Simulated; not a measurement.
Read the following structure.

```
Fe Co
1.0
     2.83299    0.00000    0.00000
     0.00000    2.83299    0.00000
     0.00000    0.00000    2.83299
Fe Co
1 1
Direct
  0.50000 0.50000 0.50000
  0.00000 0.00000 0.00000
```

Before looking at a picture, describe the arrangement of atoms.

The formula is FeCo. It belongs to space group Pm-3m (No. 221) and has a primitive cubic lattice. The structure is of the kind named caesium chloride (CsCl, B2) type. The cell comprises 1 formula unit: 1 Fe, 1 Co. Fe is coordinated by eight Co in a cubic arrangement at 2.45 Å. The neighbours of Co are eight Fe in a cubic arrangement at 2.45 Å. Not all metal-metal contacts are counted. The bonds build a three-dimensional framework.

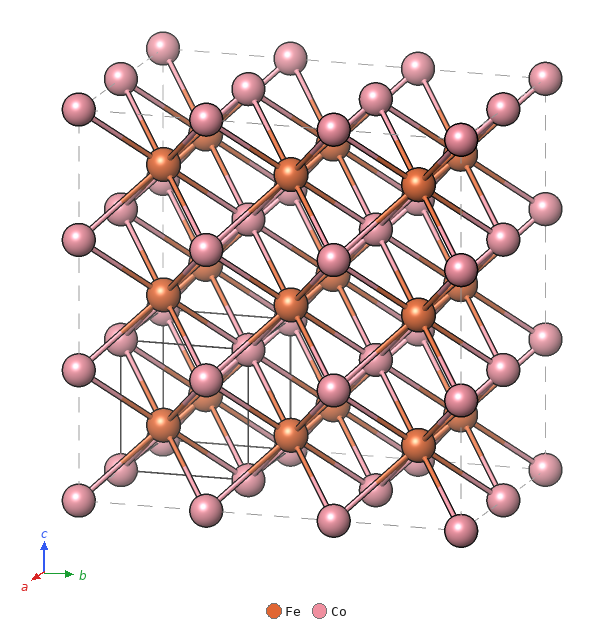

A ball-and-stick rendering, viewed slightly off an axis. The drawing covers 2×3×3 cells, and the solid lines enclose one conventional unit cell.

Its origin is a structure as deposited in the Crystallography Open Database. The cell was then strained or its atoms displaced on purpose. It went into a calculation with the program.

The run behind this (2 atoms in its input) took 9.6 s on one thread (processor not recorded). The program was a development build.
